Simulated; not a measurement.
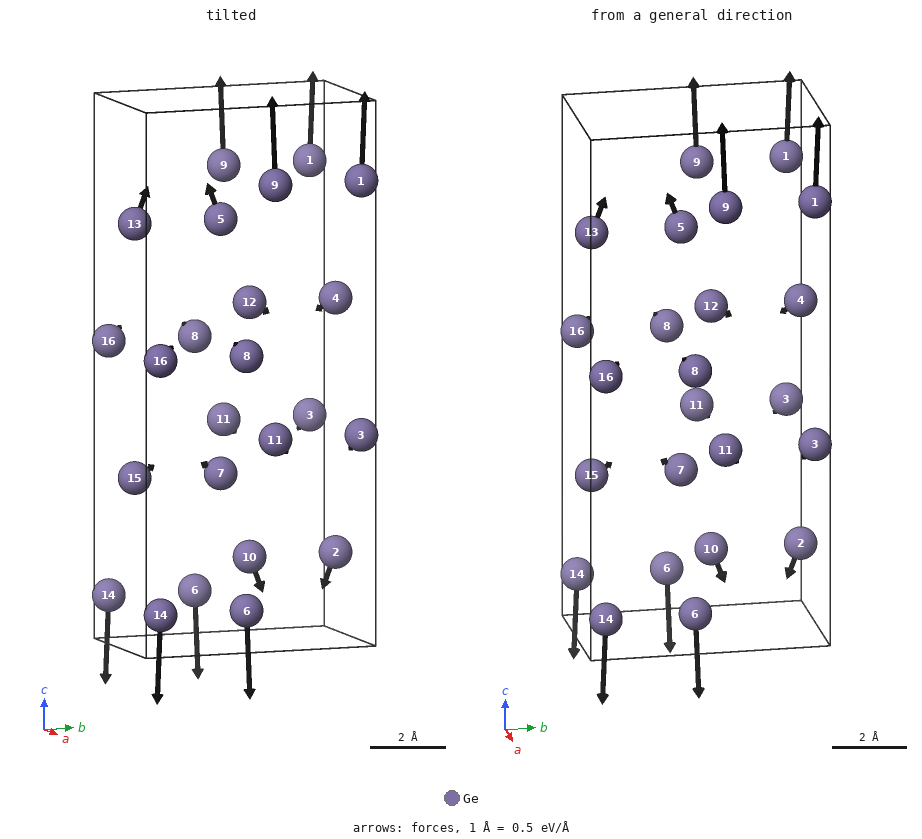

We look at a spheres-only model of the crystal slightly off an axis and from a general direction. The simulation cell is outlined; an atom on or near a face, edge or corner is repeated at each equivalent position. The arrows are the computed forces on the atoms.

System: Ge. The numbers come from DFT r2SCAN, scalar-relativistic, plane waves, PAW, using a kinetic-energy cutoff of 500 eV, 8×5×3 k-mesh, Gaussian smearing of 0.03 eV, no spin polarisation.

> Is the structure at a minimum of the energy?

No. The atoms still feel forces of up to about 1 eV/Å, far above a usual threshold of 0.01 to 0.03 eV/Å.

> Which atom carries the strongest force?

Ge1, Ge6, Ge9 and Ge14, about 1 eV/Å.

It goes back to a structure listed in the Materials Project. The crystal was then opened or pressed together across a cut. The program was used for an electronic-structure calculation on it.

Time and hardware: the r2SCAN single point behind this (16 atoms in its input) took 56 s of wall time on 2 threads of Intel Xeon 6975P-C (Granite Rapids), with a peak memory of 2.5 GiB. The host was shared, and the program was a development build.
